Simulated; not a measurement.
# LaNi₄B: what the fields show

```xyz
24
Lattice="0.0000 -8.8449 0.0000 -5.1066 0.0000 0.0000 0.0000 0.0000 -7.0147" Properties=species:S:1:pos:R:3 pbc="T T T"
La   -2.5533   -4.4225   -3.5073
La    0.0000    0.0000   -3.5073
La   -2.5533   -4.4225    0.0000
La    0.0000    0.0000    0.0000
Ni    0.0000   -4.4225   -4.9445
Ni   -2.5533    0.0000   -4.9445
Ni   -3.8300   -6.6337   -4.9445
Ni   -1.2767   -2.2112   -4.9445
Ni   -1.2767   -6.6337   -4.9445
Ni   -3.8300   -2.2112   -4.9445
Ni   -1.2767   -6.6337   -2.0702
Ni   -3.8300   -2.2112   -2.0702
Ni   -3.8300   -6.6337   -2.0702
Ni   -1.2767   -2.2112   -2.0702
Ni   -2.5533   -8.7650   -2.0702
Ni    0.0000   -4.3425   -2.0702
Ni    0.0000   -5.8967    0.0000
Ni   -2.5533   -1.4742    0.0000
Ni   -2.5533   -7.3708    0.0000
Ni    0.0000   -2.9483    0.0000
B     0.0000   -5.8967   -3.5073
B    -2.5533   -1.4742   -3.5073
B    -2.5533   -7.3708   -3.5073
B     0.0000   -2.9483   -3.5073
```

Space group Cm; started from the LaNi4B prototype; changed on purpose from its base cell (atom 8 (Ni) moved 0.08 A along y); not relaxed (largest force 0.9 eV/Å); the program warned that a starting moment wasn't kept; spin-polarised, but the moments vanished.

The calculation used an electronic-structure code, DFT PBE, scalar-relativistic, plane waves, PAW.

In a PAW calculation such maps are meaningful between the atoms, not at the nuclei.

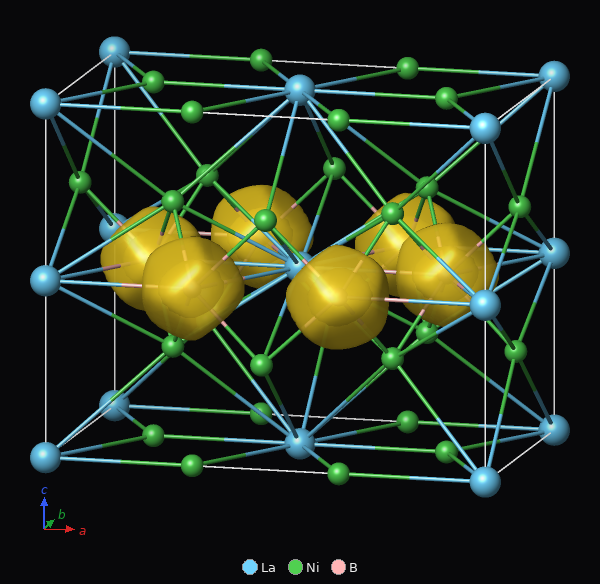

Figure 1. Isosurface of the ELF at 0.55 (yellow), seen slightly off an axis. Core shells and regions of very low density are left out. Sticks mark near contacts.

> Identify the bonds, lone pairs and shells in this picture.

The ELF exceeds this value in four regions wrapped around B (the valence shell of each), counted in one cell of 24 atoms. Regions shared between cells count once.


Ni–B (2.00 Å): the ELF peaks at about 0.70 in the valence shell of B, 0.7 Å from its nucleus, and is about 0.35 at the midpoint. La–Ni (2.93 Å): the ELF is about 0.15 at the midpoint: no shared electron pair shows on this line.

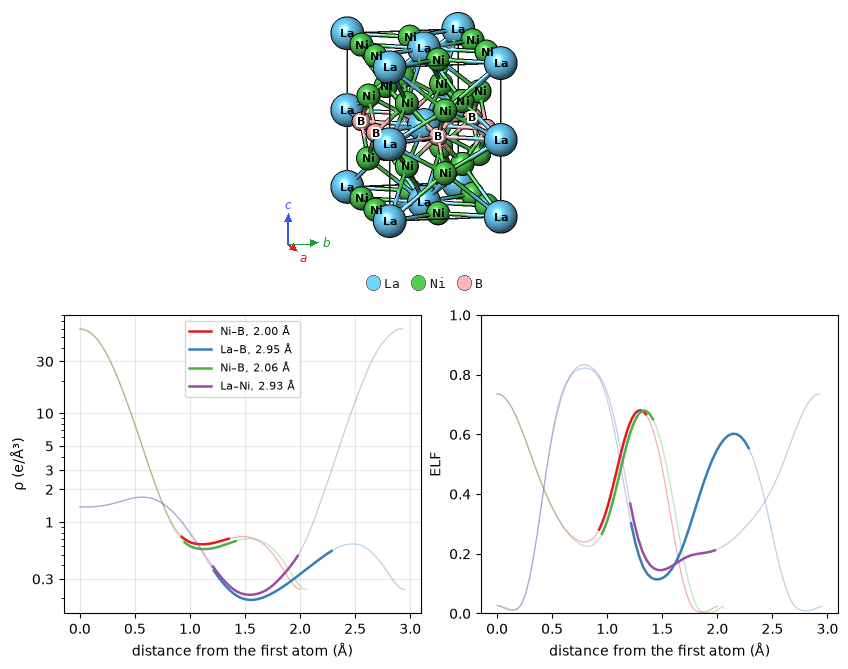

Figure 2. Valence charge density (pseudo) and electron localisation function along straight lines between neighbouring atoms. Thin, pale parts lie inside the atomic spheres. The structure is drawn too.

> Compare the contacts.

Ni–B (2.00 Å): the density is about 0.65 e/Å³ at the midpoint; the ELF peaks at about 0.70 in the valence shell of B, 0.7 Å from its nucleus, and is about 0.35 at the midpoint.
La–B (2.95 Å): ρ at the midpoint is about 0.2 e/Å³; the ELF peaks at about 0.60 in the valence shell of B, 0.8 Å from its nucleus, and drops to about 0.10 between the two atoms.
Ni–B (2.06 Å): ρ at the midpoint is about 0.59 e/Å³; the ELF peaks at about 0.70 in the valence shell of B, 0.7 Å from its nucleus, and is about 0.35 at the midpoint.
La–Ni (2.93 Å): ρ is about 0.22 e/Å³ halfway; the ELF is about 0.15 at the midpoint (no shared electron pair shows on this line).

> Metal or insulator at this level of theory?

It has no gap at the Fermi level in this calculation.

Time and hardware: the PBE single point behind this (12 atoms in its input) took 58 s on 4 threads of Intel Xeon 6975P-C (Granite Rapids), with a peak memory of 1.4 GiB. Launch command: `dft run input.yaml --threads 4 --pin off --max-ram 8192MiB --backend cpu --events-out ev --progress --plain --runs-dir out`. The host was shared with other jobs. The program was a development build.
